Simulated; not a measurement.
System: GaP, space group F-43m (No. 216).

Starting cell:
```
Ga P
1.0
     0.00000    2.72530    2.72530
     2.72530    0.00000    2.72530
     2.72530    2.72530    0.00000
Ga P
1 1
Direct
  0.00000 0.00000 0.00000
  0.75000 0.75000 0.75000
```

Computed with an electronic-structure code: periodic Kohn-Sham DFT of a crystal at fixed atoms, scaled to the stated factor times the given cell; pressure positive in compression. Level: PBE.

| setting | value |
| --- | --- |
| method | frozen-core PAW |
| relativity | scalar |
| k mesh | 10×10×10 |
| occupations | Fermi–Dirac |
| smearing width | 0.05 eV |
| wave cutoff | 420 eV |
| PAW set | soft_2 |

V(given) is 20.24 Å³/atom.

Describe the result: the pressure against V/V(given). The V/V(given) takes the values 0.94, 0.96, 1.02, 1.06.

The pressure falls from 8.7 GPa at V/V(given) 0.94 to −2.0 GPa at 1.06, and changes sign near 1.03.

```csv
V/V(given),pressure (GPa)
0.94,8.7
0.96,6.4
1.02,0.8
1.06,-2.0
```

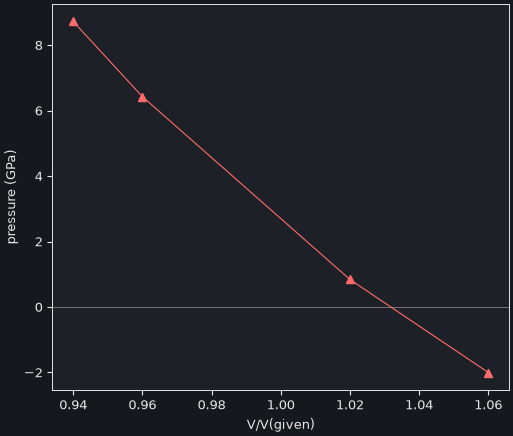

Timing: 4 timed runs behind this (inputs of 2 atoms) took 2.8 to 5.9 s of wall time each, on one thread of Intel Xeon Platinum 8488C (Sapphire Rapids). The hosts were shared, so the times are rough. The program was a development build.
